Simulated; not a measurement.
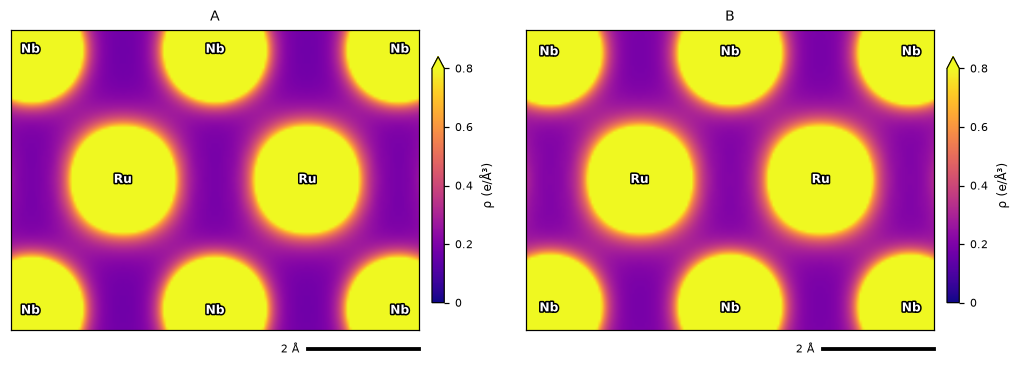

NbRu. The valence charge density (pseudo) of two cells that differ in size, on the (110) plane of each (indices in the axes of the calculation cell), at one length scale and on one colour scale; one has 17.4 and the other 18.4 Å³ an atom.

Space group Pm-3m; computed without spin polarisation.

All numbers below come from DFT PBEsol, scalar-relativistic, plane waves, PAW.

In a PAW calculation such maps are meaningful between the atoms, not at the nuclei.

The larger cell:

```cif
data_structure
_symmetry_space_group_name_H-M 'P 1'
_symmetry_Int_Tables_number 1
_cell_length_a 3.3275
_cell_length_b 3.3275
_cell_length_c 3.3275
_cell_angle_alpha 90.000
_cell_angle_beta 90.000
_cell_angle_gamma 90.000
_cell_volume 36.84
loop_
_atom_site_label
_atom_site_type_symbol
_atom_site_fract_x
_atom_site_fract_y
_atom_site_fract_z
_atom_site_occupancy
Nb1 Nb 0.00000 0.00000 0.00000 1
Ru1 Ru 0.50000 0.50000 0.50000 1
```

The smaller cell: a = 3.265 Å, b = 3.265 Å, c = 3.265 Å, α = 90.00°, β = 90.00°, γ = 90.00°.

Which is the denser cell? Describe the effect of the change.

Answer. Panel B is the smaller cell, by 6 % in volume. From the larger cell to the smaller, Nb–Ru goes from 2.88 to 2.83 Å, and the density at its midpoint from 0.28 to 0.31 e/Å³; the pressure goes from −30 to −23 GPa.

Cost: of two timed runs behind this (PBEsol single point; inputs of 2 atoms), the shorter needed 6.7 s of wall time and the longer 6.9 s, on one thread of Arm Neoverse V1. Launch command: `dft run input.yaml --threads 1 --pin off --max-ram 2560MiB --backend cpu --events-out ev --progress --plain --runs-dir out`. The hosts were shared, and the program was a development build.
